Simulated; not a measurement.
A point defect in AlGaN2. A set of calculations on one system.

Supercell: a = 8.88 Å, b = 8.88 Å, c = 10.85 Å, α = 114.16°, β = 114.16°, γ = 90.00°.

Method: DFT PBE, scalar-relativistic, plane waves, PAW.

Core electrons are frozen (PAW), so the maps are meaningful between the atoms, not at the nuclei.

### 1. The defect

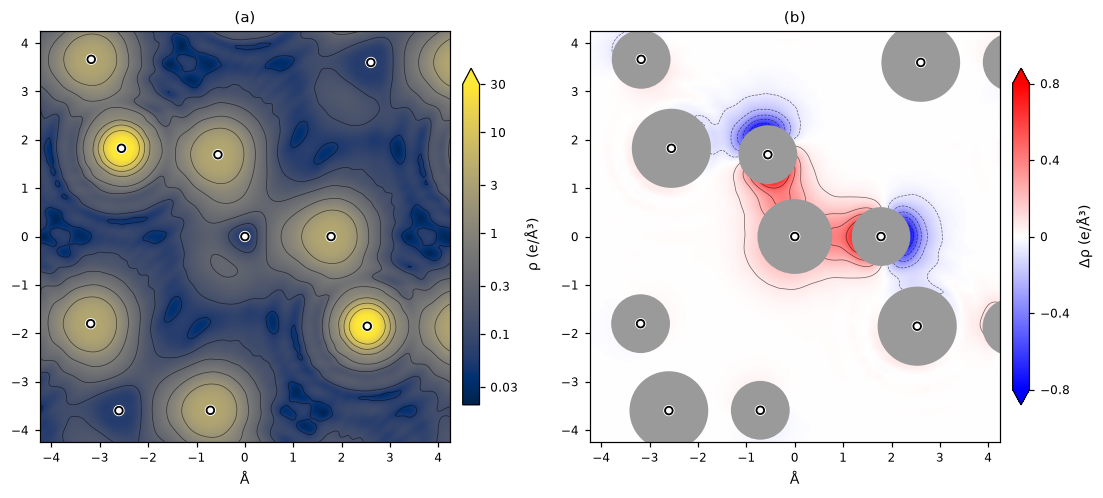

A point defect in AlGaN2, in a 64-site supercell (relaxed): (a) valence pseudo-density and (b) its difference from the perfect crystal, on a plane through the defect site (centre) and two of its neighbours; periodic copies of the defect may show near the edges. Circles mark nuclei; grey discs cover the cores in (b).

Host space group P-4m2; k mesh 2×2×2, Gaussian smearing of 0.05 eV; spin-polarised. The host cell comes from a database of computed structures, not from a measurement. Periodic copies of the defect are only 8.9 Å apart, so its states may overlap. The defect started at one place with small seeded moments; other sites and spin states weren't tried.

Which defect is it: interstitial Li, a nitrogen vacancy or Si on an aluminium site?

Si on an aluminium site: the site holds an atom whose density differs from that of its host twins. Counted by group (filled d shells left out), the cell holds 1 valence electron more than the perfect one, and no moment. The electron count is odd, yet no moment remains: both spins share partly filled bands (by smearing, or filled at some k-points only), which isn't shown to be the ground state.

### 2. States near the Fermi level

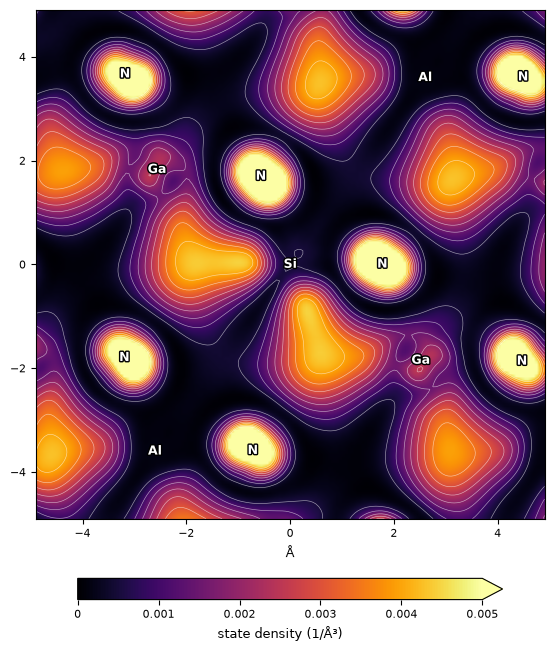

Si on an aluminium site in AlGaN2 (64-site supercell, relaxed). Density of the Kohn–Sham states between −0.25 and +0.25 eV from the Fermi level, scaled to one electron: a map on a plane through the defect site (centre) and two of its neighbours; periodic copies of the defect may show near the edges.

Is this a localised defect state, and where does it sit?

The state is spread over much of the cell: about 10 % lies on the five atoms within 1.8 Å of the site, out of 64.
- Shares are sums over atomic cells sized by the Bader volumes.
- Projected on a minimal set of atomic orbitals, a measure other than the cells, its character is Ga 4p (35 %), N 2s (30 %) and Al 3p (15 %).
- The window holds 0.8 one-electron states a cell.
- The perfect supercell's gap on this k mesh is 2.8 eV (semilocal functionals narrow gaps, and a coarse mesh can miss the band edges).
- The defect cell has no gap at its Fermi level, and these states belong to a host band.

### 3. Changing the charge

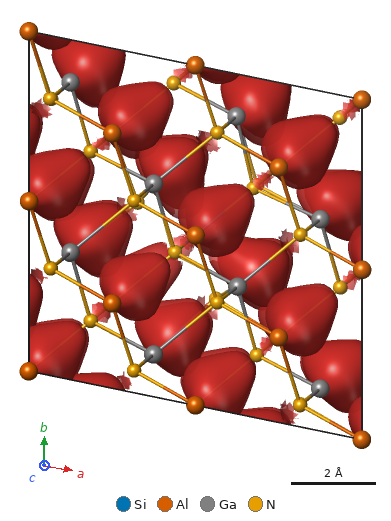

*Si on an aluminium site in AlGaN2 (64-site supercell, charge +1 at the neutral defect's positions). Change of density from the neutral defect, for each electron removed, positive where density is lost: red surfaces at +0.003, none at −0.003 1/Å³, in the supercell (defect at the centre) seen along the c axis (the regions close to the nuclei are left out). Cores are masked to 0.8 Å (Si), 0.8 Å (Al), 0.8 Å (Ga) and 0.6 Å (N).*

Host space group P-4m2; k mesh 2×2×2, Gaussian smearing of 0.05 eV; spin-polarised; the charge is compensated by a uniform background, with no correction for the cell's size. The host cell comes from a database of computed structures, not from a measurement. Periodic copies of the defect are only 8.9 Å apart, so its states may overlap. The defect started at one place with small seeded moments; other sites and spin states weren't tried.

Where does the charge come from or go?

The map is the change of the whole density, so it holds the host's screening as well as the carrier: under 10 % of it stands above the even share that like atoms far from the site hold, and about 10 % lies on the five atoms within 1.8 Å of the site, out of 64. Shares are sums over atomic cells sized by the Bader volumes. Neither charge state keeps a moment in this calculation; in the one with an odd electron count both spins share partly filled bands, which isn't shown to be the ground state. The neutral cell has no gap at its Fermi level: its highest electrons sit in a partly filled band, so moments needn't be whole; PBE's narrow gaps, its spreading of carriers and the small cell can add to this.

Run times: 5 timed runs behind this (inputs of 64 atoms) needed 7 s to 2.8 min of wall time each (median 2.6 min), on 8 threads of Arm Neoverse V2. Launch command: `dft run input.yaml --threads 8 --pin off --max-ram 16384MiB --backend cpu --events-out ev --progress --plain --runs-dir out`. The machines were shared with other jobs. The program was a development build.
